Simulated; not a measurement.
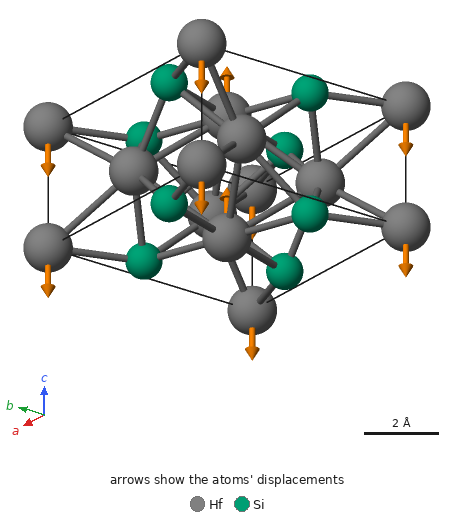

The lowest optical mode of crystalline Hf3Si2, space group P4/mbm (No. 127), at the zone centre. The orange arrows give the relative displacements of the atoms. A ball-and-stick model of the cell of the calculation, seen from a free direction.

All numbers below come from DFT PBEsol, scalar-relativistic, plane waves, PAW.

Input file:
```yaml
crystal:
  lattice:
    - [6.9729765703, 0.0, 0.0]
    - [0.0, 6.9729765703, 0.0]
    - [0.0, 0.0, 3.6165510572]
  atoms:
    - { symbol: Hf, position: [0.673539535, 0.826460465, 0.5] }
    - { symbol: Hf, position: [0.826460465, 0.326460465, 0.5] }
    - { symbol: Hf, position: [0.326460465, 0.173539535, 0.5] }
    - { symbol: Hf, position: [0.173539535, 0.673539535, 0.5] }
    - { symbol: Hf, position: [0.5, 0.5, 0.0] }
    - { symbol: Hf, position: [0.0, 0.0, 0.0] }
    - { symbol: Si, position: [0.6239430458, 0.1239430458, 0.0] }
    - { symbol: Si, position: [0.8760569542, 0.6239430458, 0.0] }
    - { symbol: Si, position: [0.1239430458, 0.3760569542, 0.0] }
    - { symbol: Si, position: [0.3760569542, 0.8760569542, 0.0] }
basis:
  ecutwfc: 420
kpoints:
  mp_grid: { grid: [6, 6, 10] }
hamiltonian:
  xc: pbesol
scf:
  occupations: { method: fermi_dirac, width: 0.15 }
output:
  eigenvalues: true
phonons:
  method: dfpt
  eigenvectors: true
```

Launched with:
```bash
dft run input.yaml --threads 4 --pin off --max-ram 12288MiB --backend cpu --events-out ev --progress --plain --runs-dir out
```

The frequencies depend somewhat on the k-mesh and the smearing.

> Is the structure stable against all modes at this point?

Yes: this softest mode has a real frequency, and so have all others here. That speaks for this wave vector alone: the rest of the zone wasn't checked in this run. This is the A₁u mode at 2.95 THz, the lowest optical level, silent by symmetry (neither infrared- nor Raman-active). The Hf (4h) and Si atoms stay at rest; all motion is along c; atoms of one kind move against one another, with no net shift of their sublattice.

Cost: the PBEsol phonon run behind this took 6.3 min on 4 threads of Intel Xeon Platinum 8488C (Sapphire Rapids), with a peak memory of 6.2 GiB. The host was shared with other jobs. The program was a development build.
